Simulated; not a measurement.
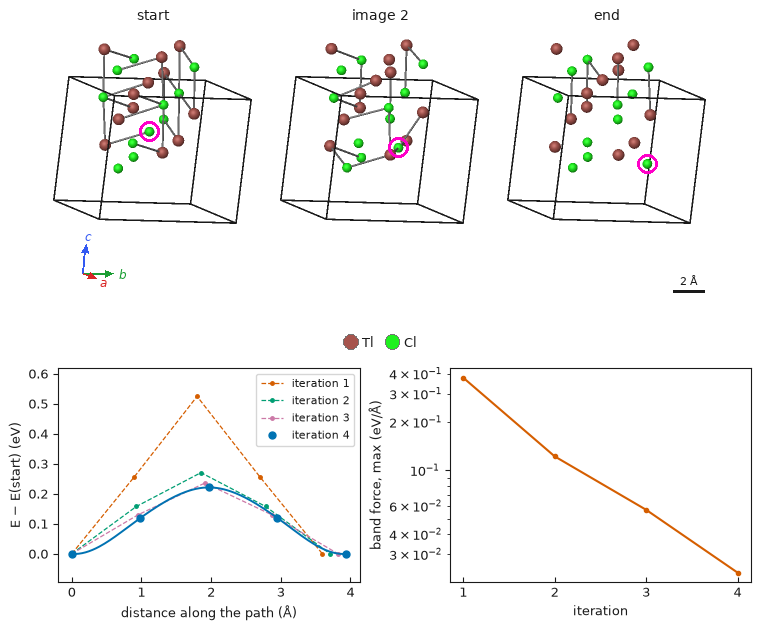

NEB run on a defect cell of composition Tl12Cl11 (cell charge +1) with a Cl vacancy (23 atoms in the cell). Images are numbered from 0 (start) to 4 (end). The plot follows the band through its iterations. Style: ball-and-stick. Shown: the reduced simulation cell (origin moved), slightly off an axis. The moving atom is ringed, with any periodic copies. Lengths and directions refer to the drawn axes. Bonds to atoms that aren't drawn are left out.

All numbers below come from an electronic-structure code, DFT PBEsol, scalar-relativistic, plane waves, PAW. Run with plane-wave cutoff 420 eV; k-point mesh 4 × 4 × 4; Gaussian smearing 0.05 eV; 3 movable images; climbing image; force threshold 0.05 eV/Å; iteration limit 5.

> Judge this run.

The run is converged, with reservations. The band converged in 4 iterations. The largest component of the band force went from 0.38 to 0.023 eV/Å. The climbing image converged on the top of the path. Its curvatures weren't checked. The first iteration put the highest image at 0.525 eV. The two ends have the same energy, and the highest point, image 2, lies 0.221 eV above the start.

Limits of the set-up: the cell is charged, on a uniform background, and energies carry no finite-size correction.

Cost: the PBEsol path search behind this (23 atoms in its input) needed 16 min of wall time on 4 threads of AMD EPYC 7R13 (Zen 3), with a peak memory of 7.1 GiB. Command: `dft run input.yaml --threads 4 --pin off --max-ram 9216MiB --backend cpu --events-out ev --progress --plain --runs-dir out`. The host was shared, and the program was a development build.
